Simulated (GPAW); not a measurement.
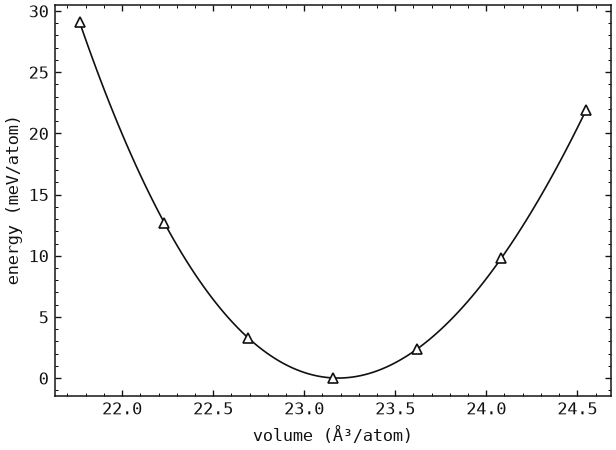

The plot gives the computed energy against volume.

How it was computed, with GPAW 26.7.0: PAW DFT in plane waves, on a grid or in atomic orbitals, no spin polarisation; energies at scaled volumes of the given cell, shape and fractions fixed, counted from the fit's minimum, third-order Birch-Murnaghan fit. Level: vdW-DF-cx.

### For which of these solids was it computed?
A. SnSe₂, P-3m1 (No. 164)
B. P₂Ru, Pnnm (No. 58)
C. HfS₂, P-3m1 (No. 164)

C, HfS₂: energy from 0.03 meV/atom to 29.06 meV/atom, V0 23.19 Å³/atom, B0 96.5 GPa. The others give: P₂Ru, energy from 0.36 meV/atom to 55.98 meV/atom, V0 14.62 Å³/atom, B0 201 GPa; SnSe₂, energy from 0.21 meV/atom to 75.60 meV/atom, V0 27.09 Å³/atom, B0 61.4 GPa.

For HfS₂, limits of the calculation: the atomic fractions, and in a volume scan the shape, are frozen while scaling, which makes layered, chain and framework solids too stiff.

For P₂Ru, limits of the calculation: coarse k mesh; the atomic fractions, and in a volume scan the shape, are frozen while scaling, which makes layered, chain and framework solids too stiff.

For SnSe₂, limits of the calculation: the atomic fractions, and in a volume scan the shape, are frozen while scaling, which makes layered, chain and framework solids too stiff.

Run times: 3 timed runs behind this (vdW-DF-cx equation of state; inputs of 3 to 6 atoms) took 1.7 to 6.5 min of wall time each, on one thread of various AMD EPYC and Arm Neoverse processors. The hosts were shared with other jobs.
